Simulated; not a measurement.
System: SiO2, space group P6_322 (No. 182), 12 atoms in the cell.

```cif
data_structure
_symmetry_space_group_name_H-M 'P6_322'
_symmetry_Int_Tables_number 182
_cell_length_a 5.0691
_cell_length_b 5.0691
_cell_length_c 8.5585
_cell_angle_alpha 90.000
_cell_angle_beta 90.000
_cell_angle_gamma 120.000
_cell_volume 190.45
loop_
_atom_site_label
_atom_site_type_symbol
_atom_site_symmetry_multiplicity
_atom_site_Wyckoff_symbol
_atom_site_fract_x
_atom_site_fract_y
_atom_site_fract_z
_atom_site_occupancy
Si1 Si 4 f 0.33333 0.66667 0.43713 1
O1 O 6 g 0.42126 0.00000 0.00000 1
O2 O 2 c 0.33333 0.66667 0.25000 1
```

Method: PBE, all-electron LAPW, no spin polarisation, no spin-orbit coupling, 6×6×3 k mesh in the self-consistent step, Fermi-Dirac smearing of 0.05 eV.

Predict the main features of the band structure and density of states. The path is Γ–M–K–Γ–A–L–H–A.

An insulator. The gap along this path is 5.57 eV, from the valence-band top between Γ and A to the conduction-band bottom at Γ; the smallest direct gap, between Γ and A, is only slightly larger at 5.61 eV. At M the top valence band lies only 0.04 eV lower. The direct gaps are 5.63 eV at Γ, 8.59 eV at L and 7.87 eV at M. By projected weight, the top eV of the valence band is O p almost alone.

The density of states comes from the program's own step for it, whose mesh and broadening can differ from those of the self-consistent step. LDA, GGA and most meta-GGA functionals understate gaps. The cell is at 4 GPa in this functional. The usual form of SiO2 is α-quartz.

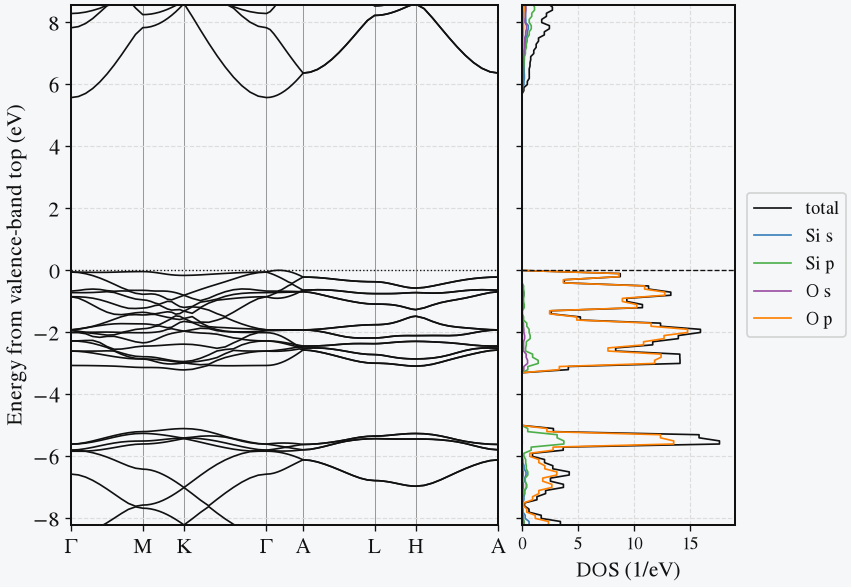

Band structure and density of states. Energies are counted from the top of the valence band. The path runs straight from each named point to the next. The partial curves are projected on atomic shells.

Timing: the run behind this (12 atoms in its input) took 3.8 min on 8 threads of AMD EPYC (Zen 3), with a peak memory of 2.1 GiB. Command: `dft run input.yaml --threads 8 --pin off --max-ram 24576MiB --backend cpu --events-out ev --progress --plain --runs-dir out`. The host was shared with other jobs. The program was a development build.
